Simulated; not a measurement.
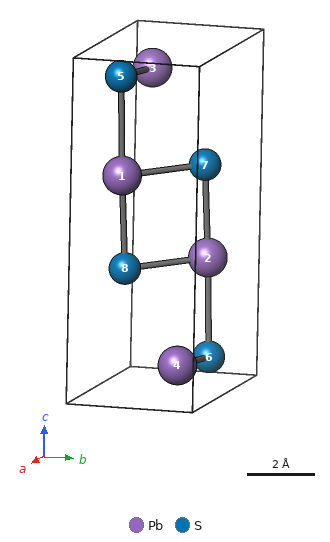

**Figure 1.** The structure as given in the input (ball-and-stick view of the cell of the calculation, seen slightly off an axis; atoms are numbered from 1 in the order of the input). An atom can appear more than once, as a periodic image.

Geometry relaxation, with input and output: PbS (part 1 of 3)

System: PbS (P2₁/m, 8 atoms in the cell).
Method: DFT, PBE-D3(BJ), plane waves, PAW, no spin polarisation.

The structure derives from a Materials Project entry. Figures and captions count atoms from 1; the log counts them from 0 in places.

## Output
```
Engine: dft, aarch64-unknown-linux-gnu
Pseudopotentials: kind: paw
Pseudopotential: Pb, paw, valence charge 14, recommended cutoff 420 eV (normal), Pb.paw
Pseudopotential: S, paw, valence charge 6, recommended cutoff 420 eV (normal), S.paw
Functional definition: PBE
  parameter kappa = 0.804
  parameter beta = 0.06672455060314922
  exchange = pbe_x(kappa = kappa, mu = beta*pi^2/3)
  correlation = pbe_c(beta = beta)
Crystal: 8 atoms, lattice volume = 252.732 Å³
Basis set: ecut = 420 eV, 4909 PW (Γ), exchange–correlation on 80×54×144 points (8 copies of the dense FFT grid, shifted against one another)
Bands: 48, of which v1, the nominal top of the filled ones, is band 40 counted from 1 (39 counted from 0)
Symmetry: 4 space group operations
Space group: P21/m (ITA 11), of the structure as read, at distance tolerance 6.3e-5 Å
k-points: 24 of 48
Non-local potential: Pb, projectors of the file, l = 0: 2, l = 1: 2, l = 2: 2, l = 3: 2
Non-local potential: S, projectors of the file, l = 0: 2, l = 1: 2, l = 2: 2
PAW form: soft (Blöchl's): semilocal exchange-correlation on the pseudo side does not see the compensation charge
PAW one-centre angular grid: Pb, 590 points (default); XC on 64 Gauss nodes
PAW one-centre angular grid: S, 110 points (default); XC on 64 Gauss nodes
Initial density: superposition of atomic densities (neutral atoms: chi_scale 0, normalization atom), corrected by the library's trained network
Initial wavefunctions: pseudopotential atomic-orbital guess
Functional: x = pbe(κ = 0.804, μ = 0.2195149727645171), c = pbe(β = 0.06672455060314922)
SCF iter   1: F=—  HF=-51239.927403 eV  |F-HF|=—  |Δ(HF+E_count)|=         —  Δρ=1.34e-3  dr2=5.71e-3  ethr=1.77e-3  ⟨swp⟩=7.5  Hψ=5051  notcnv=0  defer=1
preconditioner: auto → Resta (q_TF=auto, 2.252 Å⁻¹)  ε∞=3.3  [insulator: Δε(μ)=1.260 eV  Ē_g=13.766 eV  σ=0.020 eV  W_gap=1.00  n_scr=52 (ndim 8)  ℏωp=20.9 eV  f_vac=0.083  D(μ)=0.00/eV (n_scr^D=0)  ε∞_Penn≈3.3]
SCF iter   2: F=—  HF=-51239.928584 eV  |F-HF|=—  |Δ(HF+E_count)|=   1.18e-3  Δρ=6.80e-4  dr2=1.27e-3  ethr=7.13e-6  ⟨swp⟩=2.4  Hψ=2435  notcnv=0  defer=59
SCF iter   3: F=—  HF=-51239.929128 eV  |F-HF|=—  |Δ(HF+E_count)|=   5.45e-4  Δρ=1.81e-4  dr2=1.25e-4  ethr=1.59e-6  ⟨swp⟩=2.0  Hψ=1507  notcnv=0  defer=59
SCF iter   4: F=—  HF=-51239.929214 eV  |F-HF|=—  |Δ(HF+E_count)|=   8.52e-5  Δρ=7.35e-5  dr2=3.34e-5  ethr=1.56e-7  ⟨swp⟩=2.0  Hψ=1535  notcnv=0  defer=59
SCF iter   5: F=—  HF=-51239.929167 eV  |F-HF|=—  |Δ(HF+E_count)|=   4.69e-5  Δρ=2.55e-5  dr2=2.45e-6  ethr=4.17e-8  ⟨swp⟩=2.0  Hψ=1497  notcnv=0  defer=59
SCF iter   6: F=—  HF=-51239.929173 eV  |F-HF|=—  |Δ(HF+E_count)|=   6.39e-6  Δρ=6.20e-6  dr2=2.18e-7  ethr=3.06e-9  ⟨swp⟩=2.0  Hψ=1570  notcnv=0  defer=59
SCF iter   7: F=-51239.929173 eV  HF=-51239.929173 eV  |F-HF|=4.69e-9  |Δ(HF+E_count)|=   2.42e-7  Δρ=3.08e-6  dr2=5.14e-8  ethr=1.25e-10  ⟨swp⟩=5.0  Hψ=4170  notcnv=0
SCF 1 converged in 7 iterations: F = -51239.929173 eV  dr2 = 5.14e-8
  greatest PAW one-centre occupation: 0.981 electrons in one spin orbital (limit 2), on the Pb atom at site 3 (counted from 0), in its partial waves of l = 2
relax step   1: F+E_penalty+E_count = -51239.92917331 eV  Δ(F+E_penalty+E_count) = +0.000e0 eV  max|allowed force component| = 1.339e-1 eV/Å  Δτ_max = 0.0000 Å  P = -1.078 GPa  Ω = 252.732 Å³  (7 SCF iters, dr2 threshold 1.00e-7 eV, accepted)
Crystal: 8 atoms, lattice volume = 234.077 Å³
Basis set: ecut = 420 eV, 4587 PW (Γ), exchange–correlation on 80×54×144 points (8 copies of the dense FFT grid, shifted against one another)
Initial density: handed on by an earlier stage of this run
Initial wavefunctions: those handed on with the density
iter 1 solved again at ethr=1.12e-4 eV; its pass at ethr=3.10e-3 eV (dr2=8.94e-2 eV) is discarded
SCF iter   1: F=—  HF=-51240.018709 eV  |F-HF|=—  |Δ(HF+E_count)|=         —  Δρ=5.72e-3  dr2=8.96e-2  ethr=1.12e-4  ⟨swp⟩=2.7  Hψ=7042  notcnv=0
preconditioner: auto → Resta (q_TF=auto, 2.281 Å⁻¹)  ε∞=3.5  [insulator: Δε(μ)=1.217 eV  Ē_g=13.801 eV  σ=0.020 eV  W_gap=1.00  n_scr=50 (ndim 8)  ℏωp=21.7 eV  f_vac=0.041  D(μ)=0.00/eV (n_scr^D=0)  ε∞_Penn≈3.5]
SCF iter   2: F=—  HF=-51240.008365 eV  |F-HF|=—  |Δ(HF+E_count)|=   1.03e-2  Δρ=3.34e-3  dr2=2.10e-2  ethr=1.12e-4  ⟨swp⟩=3.5  Hψ=1574  notcnv=0
SCF iter   3: F=—  HF=-51240.009319 eV  |F-HF|=—  |Δ(HF+E_count)|=   9.55e-4  Δρ=8.13e-4  dr2=2.57e-3  ethr=2.62e-5  ⟨swp⟩=3.4  Hψ=1880  notcnv=0
SCF iter   4: F=—  HF=-51240.009707 eV  |F-HF|=—  |Δ(HF+E_count)|=   3.87e-4  Δρ=2.17e-4  dr2=2.37e-4  ethr=3.22e-6  ⟨swp⟩=2.0  Hψ=1439  notcnv=0
SCF iter   5: F=—  HF=-51240.010067 eV  |F-HF|=—  |Δ(HF+E_count)|=   3.61e-4  Δρ=9.15e-5  dr2=3.89e-5  ethr=2.97e-7  ⟨swp⟩=2.0  Hψ=1513  notcnv=0
SCF iter   6: F=—  HF=-51240.010105 eV  |F-HF|=—  |Δ(HF+E_count)|=   3.79e-5  Δρ=3.53e-5  dr2=6.42e-6  ethr=4.86e-8  ⟨swp⟩=2.0  Hψ=1591  notcnv=0
SCF iter   7: F=-51240.010110 eV  HF=-51240.010110 eV  |F-HF|=3.63e-7  |Δ(HF+E_count)|=   4.67e-6  Δρ=8.77e-6  dr2=2.58e-7  ethr=1.00e-9  ⟨swp⟩=3.4  Hψ=4783  notcnv=0
SCF 2 converged in 7 iterations: F = -51240.010110 eV  dr2 = 2.58e-7
relax step   2: F+E_penalty+E_count = -51240.01011040 eV  Δ(F+E_penalty+E_count) = -8.094e-2 eV  max|allowed force component| = 2.466e-1 eV/Å  Δτ_max = 0.1942 Å  P = -0.156 GPa  Ω = 234.077 Å³  energy of the carried Pulay correction = +1.625e-3 eV  (7 SCF iters, dr2 threshold 8.00e-7 eV, accepted)
Crystal: 8 atoms, lattice volume = 233.819 Å³
iter 1 solved again at ethr=1.62e-5 eV; its pass at ethr=3.10e-3 eV (dr2=1.30e-2 eV) is discarded
SCF iter   1: F=—  HF=-51240.041647 eV  |F-HF|=—  |Δ(HF+E_count)|=         —  Δρ=1.48e-3  dr2=1.28e-2  ethr=1.62e-5  ⟨swp⟩=3.1  Hψ=6351  notcnv=0
preconditioner: auto → Resta (q_TF=auto, 2.282 Å⁻¹)  ε∞=3.5  [insulator: Δε(μ)=1.111 eV  Ē_g=13.870 eV  σ=0.020 eV  W_gap=1.00  n_scr=50 (ndim 8)  ℏωp=21.7 eV  f_vac=0.059  D(μ)=0.00/eV (n_scr^D=0)  ε∞_Penn≈3.5]
SCF iter   2: F=—  HF=-51240.039031 eV  |F-HF|=—  |Δ(HF+E_count)|=   2.62e-3  Δρ=7.74e-4  dr2=2.17e-3  ethr=1.60e-5  ⟨swp⟩=2.7  Hψ=1604  notcnv=0
SCF iter   3: F=—  HF=-51240.038659 eV  |F-HF|=—  |Δ(HF+E_count)|=   3.72e-4  Δρ=2.06e-4  dr2=1.21e-4  ethr=2.72e-6  ⟨swp⟩=2.0  Hψ=1435  notcnv=0
SCF iter   4: F=—  HF=-51240.038692 eV  |F-HF|=—  |Δ(HF+E_count)|=   3.26e-5  Δρ=5.37e-5  dr2=1.46e-5  ethr=1.52e-7  ⟨swp⟩=3.1  Hψ=2136  notcnv=0
SCF iter   5: F=—  HF=-51240.038695 eV  |F-HF|=—  |Δ(HF+E_count)|=   3.64e-6  Δρ=1.95e-5  dr2=1.31e-6  ethr=1.83e-8  ⟨swp⟩=2.0  Hψ=1494  notcnv=0
SCF iter   6: F=-51240.038696 eV  HF=-51240.038696 eV  |F-HF|=1.70e-8  |Δ(HF+E_count)|=   1.22e-6  Δρ=7.79e-6  dr2=3.02e-7  ethr=1.00e-9  ⟨swp⟩=4.8  Hψ=3790  notcnv=0
SCF 3 converged in 6 iterations: F = -51240.038696 eV  dr2 = 3.02e-7
  greatest PAW one-centre occupation: 0.982 electrons in one spin orbital (limit 2), on the Pb atom at site 3 (counted from 0), in its partial waves of l = 2
relax step   3: F+E_penalty+E_count = -51240.03869643 eV  Δ(F+E_penalty+E_count) = -2.859e-2 eV  max|allowed force component| = 6.384e-2 eV/Å  Δτ_max = 0.0470 Å  P = +0.203 GPa  Ω = 233.819 Å³  energy of the carried Pulay correction = +1.648e-3 eV  (6 SCF iters, dr2 threshold 8.00e-7 eV, accepted)
Crystal: 8 atoms, lattice volume = 232.572 Å³
Basis set: ecut = 420 eV, 4569 PW (Γ), exchange–correlation on 80×54×144 points (8 copies of the dense FFT grid, shifted against one another)
iter 1 solved again at ethr=1.95e-5 eV; its pass at ethr=3.10e-3 eV (dr2=1.56e-2 eV) is discarded
SCF iter   1: F=—  HF=-51240.048730 eV  |F-HF|=—  |Δ(HF+E_count)|=         —  Δρ=1.89e-3  dr2=1.52e-2  ethr=1.95e-5  ⟨swp⟩=3.1  Hψ=6576  notcnv=0
preconditioner: auto → Resta (q_TF=auto, 2.284 Å⁻¹)  ε∞=3.5  [insulator: Δε(μ)=1.043 eV  Ē_g=13.857 eV  σ=0.020 eV  W_gap=1.00  n_scr=52 (ndim 8)  ℏωp=21.8 eV  f_vac=0.049  D(μ)=0.00/eV (n_scr^D=0)  ε∞_Penn≈3.5]
SCF iter   2: F=—  HF=-51240.046691 eV  |F-HF|=—  |Δ(HF+E_count)|=   2.04e-3  Δρ=1.10e-3  dr2=2.61e-3  ethr=1.90e-5  ⟨swp⟩=2.8  Hψ=1556  notcnv=0
SCF iter   3: F=—  HF=-51240.046667 eV  |F-HF|=—  |Δ(HF+E_count)|=   2.35e-5  Δρ=3.85e-4  dr2=5.28e-4  ethr=3.26e-6  ⟨swp⟩=2.4  Hψ=1527  notcnv=0
SCF iter   4: F=—  HF=-51240.046714 eV  |F-HF|=—  |Δ(HF+E_count)|=   4.63e-5  Δρ=8.17e-5  dr2=2.24e-5  ethr=6.61e-7  ⟨swp⟩=2.1  Hψ=1447  notcnv=0
SCF iter   5: F=—  HF=-51240.046712 eV  |F-HF|=—  |Δ(HF+E_count)|=   2.00e-6  Δρ=2.77e-5  dr2=2.87e-6  ethr=2.81e-8  ⟨swp⟩=2.0  Hψ=1590  notcnv=0
SCF iter   6: F=-51240.046715 eV  HF=-51240.046715 eV  |F-HF|=1.26e-7  |Δ(HF+E_count)|=   3.42e-6  Δρ=8.81e-6  dr2=3.35e-7  ethr=5.05e-10  ⟨swp⟩=5.2  Hψ=4498  notcnv=0
SCF 4 converged in 6 iterations: F = -51240.046715 eV  dr2 = 3.35e-7
relax step   4: F+E_penalty+E_count = -51240.04671524 eV  Δ(F+E_penalty+E_count) = -8.019e-3 eV  max|allowed force component| = 8.057e-2 eV/Å  Δτ_max = 0.0680 Å  P = +0.138 GPa  Ω = 232.572 Å³  energy of the carried Pulay correction = +1.762e-3 eV  (6 SCF iters, dr2 threshold 4.04e-7 eV, accepted)
Crystal: 8 atoms, lattice volume = 231.964 Å³
Basis set: ecut = 420 eV, 4559 PW (Γ), exchange–correlation on 80×54×144 points (8 copies of the dense FFT grid, shifted against one another)
iter 1 solved again at ethr=3.92e-5 eV; its pass at ethr=3.10e-3 eV (dr2=3.14e-2 eV) is discarded
SCF iter   1: F=—  HF=-51240.062692 eV  |F-HF|=—  |Δ(HF+E_count)|=         —  Δρ=3.69e-3  dr2=3.14e-2  ethr=3.92e-5  ⟨swp⟩=3.5  Hψ=6887  notcnv=0
preconditioner: auto → Resta (q_TF=auto, 2.285 Å⁻¹)  ε∞=3.5  [insulator: Δε(μ)=0.948 eV  Ē_g=13.841 eV  σ=0.020 eV  W_gap=1.00  n_scr=52 (ndim 8)  ℏωp=21.8 eV  f_vac=0.041  D(μ)=0.00/eV (n_scr^D=0)  ε∞_Penn≈3.5]
SCF iter   2: F=—  HF=-51240.059192 eV  |F-HF|=—  |Δ(HF+E_count)|=   3.50e-3  Δρ=2.10e-3  dr2=9.51e-3  ethr=3.92e-5  ⟨swp⟩=2.0  Hψ=1334  notcnv=0  defer=2
SCF iter   3: F=—  HF=-51240.058834 eV  |F-HF|=—  |Δ(HF+E_count)|=   3.57e-4  Δρ=2.73e-4  dr2=2.26e-4  ethr=1.19e-5  ⟨swp⟩=2.2  Hψ=1663  notcnv=0  defer=2
SCF iter   4: F=—  HF=-51240.059213 eV  |F-HF|=—  |Δ(HF+E_count)|=   3.79e-4  Δρ=1.09e-4  dr2=4.55e-5  ethr=2.82e-7  ⟨swp⟩=2.4  Hψ=1813  notcnv=0  defer=2
SCF iter   5: F=—  HF=-51240.059224 eV  |F-HF|=—  |Δ(HF+E_count)|=   1.06e-5  Δρ=3.77e-5  dr2=6.36e-6  ethr=5.69e-8  ⟨swp⟩=2.0  Hψ=1508  notcnv=0  defer=2
SCF iter   6: F=—  HF=-51240.059229 eV  |F-HF|=—  |Δ(HF+E_count)|=   4.98e-6  Δρ=1.09e-5  dr2=5.76e-7  ethr=7.95e-9  ⟨swp⟩=2.0  Hψ=1552  notcnv=0  defer=2
SCF iter   7: F=-51240.059229 eV  HF=-51240.059229 eV  |F-HF|=4.09e-8  |Δ(HF+E_count)|=   4.75e-7  Δρ=3.42e-6  dr2=4.28e-8  ethr=5.07e-10  ⟨swp⟩=5.0  Hψ=4203  notcnv=0
SCF 5 converged in 7 iterations: F = -51240.059229 eV  dr2 = 4.28e-8
relax step   5: F+E_penalty+E_count = -51240.05922937 eV  Δ(F+E_penalty+E_count) = -1.251e-2 eV  max|allowed force component| = 1.045e-1 eV/Å  Δτ_max = 0.1075 Å  P = -0.123 GPa  Ω = 231.964 Å³  energy of the carried Pulay correction = +1.817e-3 eV  (7 SCF iters, dr2 threshold 4.06e-7 eV, accepted)
Crystal: 8 atoms, lattice volume = 231.190 Å³
Basis set: ecut = 420 eV, 4515 PW (Γ), exchange–correlation on 80×54×144 points (8 copies of the dense FFT grid, shifted against one another)
iter 1 solved again at ethr=2.78e-5 eV; its pass at ethr=3.10e-3 eV (dr2=2.22e-2 eV) is discarded
SCF iter   1: F=—  HF=-51240.067616 eV  |F-HF|=—  |Δ(HF+E_count)|=         —  Δρ=2.96e-3  dr2=2.25e-2  ethr=2.78e-5  ⟨swp⟩=4.0  Hψ=7287  notcnv=0
preconditioner: auto → Resta (q_TF=auto, 2.286 Å⁻¹)  ε∞=3.5  [insulator: Δε(μ)=0.890 eV  Ē_g=13.872 eV  σ=0.020 eV  W_gap=1.00  n_scr=52 (ndim 8)  ℏωp=21.8 eV  f_vac=0.044  D(μ)=0.00/eV (n_scr^D=0)  ε∞_Penn≈3.5]
SCF iter   2: F=—  HF=-51240.065012 eV  |F-HF|=—  |Δ(HF+E_count)|=   2.60e-3  Δρ=1.66e-3  dr2=6.32e-3  ethr=2.78e-5  ⟨swp⟩=1.2  Hψ=1158  notcnv=0
SCF iter   3: F=—  HF=-51240.064626 eV  |F-HF|=—  |Δ(HF+E_count)|=   3.86e-4  Δρ=3.22e-4  dr2=5.52e-4  ethr=7.90e-6  ⟨swp⟩=2.6  Hψ=1542  notcnv=0
SCF iter   4: F=—  HF=-51240.064717 eV  |F-HF|=—  |Δ(HF+E_count)|=   9.15e-5  Δρ=1.07e-4  dr2=4.42e-5  ethr=6.90e-7  ⟨swp⟩=2.0  Hψ=1467  notcnv=0
SCF iter   5: F=—  HF=-51240.064738 eV  |F-HF|=—  |Δ(HF+E_count)|=   2.10e-5  Δρ=4.56e-5  dr2=6.12e-6  ethr=5.52e-8  ⟨swp⟩=2.2  Hψ=1678  notcnv=0
SCF iter   6: F=-51240.064746 eV  HF=-51240.064746 eV  |F-HF|=3.15e-7  |Δ(HF+E_count)|=   7.69e-6  Δρ=1.00e-5  dr2=3.49e-7  ethr=8.53e-10  ⟨swp⟩=3.2  Hψ=4735  notcnv=0
SCF 6 converged in 6 iterations: F = -51240.064746 eV  dr2 = 3.49e-7
relax step   6: F+E_penalty+E_count = -51240.06474637 eV  Δ(F+E_penalty+E_count) = -5.517e-3 eV  max|allowed force component| = 7.167e-2 eV/Å  Δτ_max = 0.0782 Å  P = +0.027 GPa  Ω = 231.190 Å³  energy of the carried Pulay correction = +1.888e-3 eV  (6 SCF iters, dr2 threshold 6.82e-7 eV, accepted)
Crystal: 8 atoms, lattice volume = 232.786 Å³
Basis set: ecut = 420 eV, 4551 PW (Γ), exchange–correlation on 80×54×144 points (8 copies of the dense FFT grid, shifted against one another)
iter 1 solved again at ethr=5.02e-6 eV; its pass at ethr=3.10e-3 eV (dr2=4.01e-3 eV) is discarded
```

Timing: the PBE-D3(BJ) relaxation behind this (8 atoms in its input) needed 38 s of wall time on 4 threads of Arm Neoverse V2, with a peak memory of 0.74 GiB. The command was `dft run input.yaml --threads 4 --pin off --max-ram 5529MiB --backend cpu --events-out ev --progress --plain --runs-dir out`. The host was shared with other jobs. The program was a development build.
